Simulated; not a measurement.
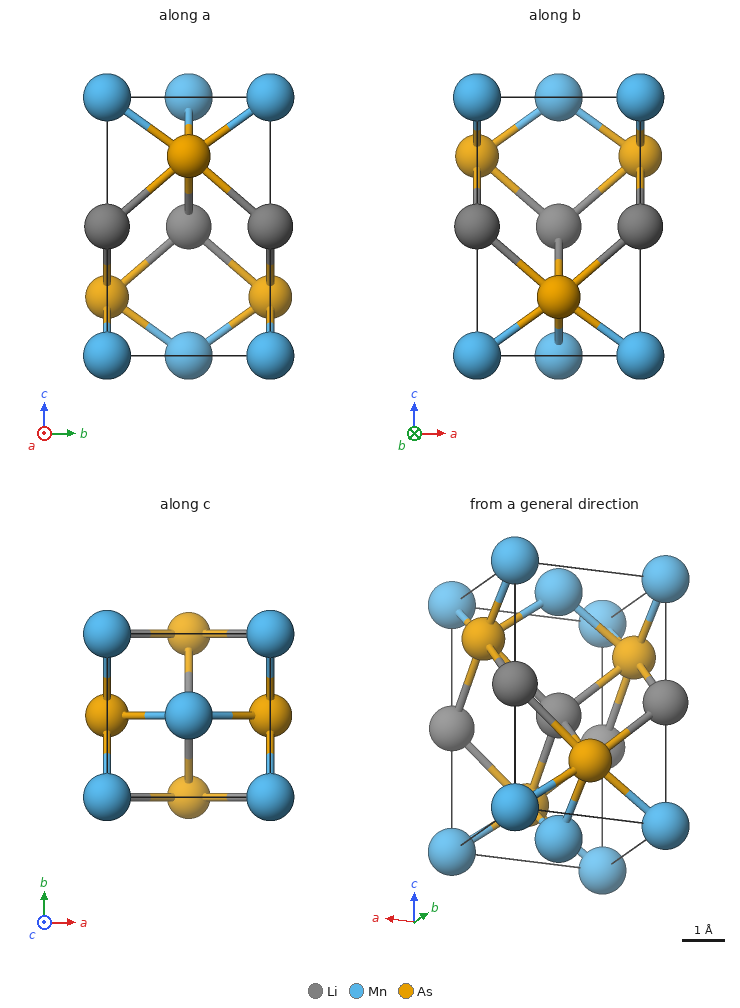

An orthographic ball-and-stick view of the structure, along the a axis, along the b axis, along the c axis and from a general direction. Thin lines show the conventional unit cell, with boundary atoms drawn in all their periodic places.

Pairs joined by sticks: As–Li up to 3.21 Å, As–Mn up to 3.07 Å (cut-off distances).

Q: Formula?

A: LiMnAs. The cell holds 2 Li, 2 Mn, 2 As, counting shared atoms by their share.

Q: Lattice type?

A: Primitive tetragonal.

Q: What does the coordination shell of Li look like?

A: Four As in a distorted tetrahedral arrangement at about 2.6 Å. Some metal-metal contacts may not be counted.

Q: How far does the bonding extend?

A: With all bonds counted the structure is a three-dimensional framework. Leaving out the bonds to Li, what remains is MnAs layers parallel to (001).

Provenance: a structure based on an entry of the Crystallography Open Database. It was relaxed at fixed volume with DFT PBE, scalar-relativistic, plane waves, PAW.
